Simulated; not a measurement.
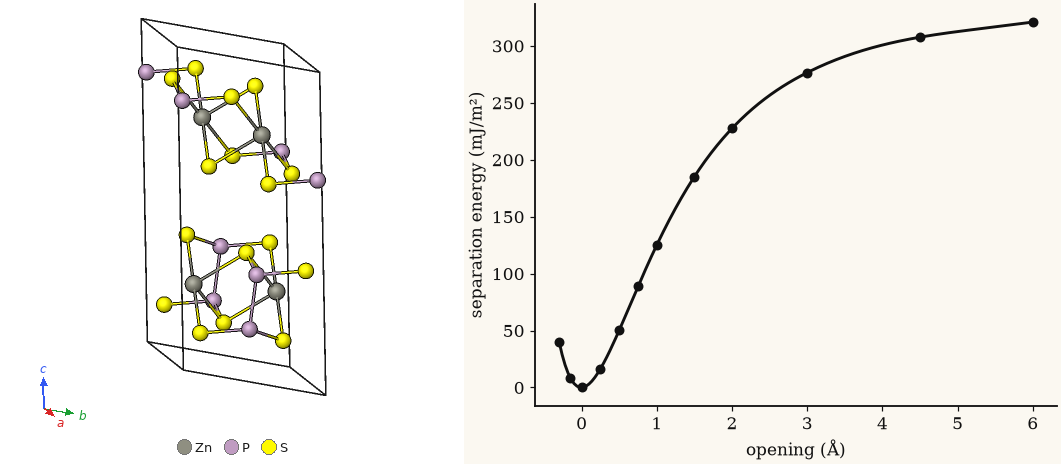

The figure shows the separation energy against opening for ZnPS₃, space group C2/m (No. 12). The cell is drawn beside the plot.

Structure:
```xyz
20
Lattice="-2.9631 5.1332 -0.0002 -5.9262 0.0000 -0.0005 2.0121 0.0000 12.7558" Properties=species:S:1:pos:R:3 pbc="T T T"
Zn   -4.4172    3.4142    9.5664
Zn   -2.4601    3.4142    3.1887
Zn   -1.4541    1.7189    9.5666
Zn   -5.4232    1.7189    3.1885
P    -2.4627    0.0000    2.0871
P    -4.4198    0.0000    8.4648
P     1.5116    0.0000   10.6685
P    -2.4575    0.0000    4.2903
S    -3.4474    1.7103    1.5779
S    -5.4045    1.7103    7.9555
S    -3.4299    1.7103   11.1772
S    -1.4728    1.7103    4.7996
S    -0.4663    0.0000   11.1674
S    -4.4354    0.0000    4.7892
S    -0.4847    0.0000    1.5882
S    -2.4418    0.0000    7.9659
S    -0.4668    3.4229   11.1775
S    -4.4359    3.4229    4.7993
S    -6.4105    3.4229    1.5776
S    -2.4414    3.4229    7.9558
```

How it was computed, with an electronic-structure code: rigid opening of a crystal across a plane by lengthening cell vector c along the normal, one cut a cell, unrelaxed, by plane-wave density functional theory with PAW datasets, free energies less that of the undisturbed cell; scalar-relativistic. Level: PBE with D3(BJ), no spin polarisation.

wave cutoff 420 eV; k mesh 5×5×2; occupations Gaussian; smearing width 0.05 eV; k shift (0, 0, 0) (mesh steps); start relaxed; height of the cut 0 (fraction of cell vector c).

Is the given structure stable along this path?

Answer. Yes: the energy rises on both sides of the starting structure, which is therefore a minimum along this path.

What does the calculation give for the greatest sampled traction?

Answer. 1.52 GPa.

Note: odd k mesh can miss points on the zone edge.

Cost: 12 of the runs behind this (PBE+D3(BJ) single point; inputs of 20 atoms) took 12 to 19 s of wall time each (median 14 s), on 2 threads of Intel Xeon Platinum 8581C (Emerald Rapids). Launch command: `dft run input.yaml --threads 2 --pin off --max-ram 5120MiB --backend cpu --events-out ev --progress --plain --runs-dir out`. The hosts were shared, and the program was a development build.
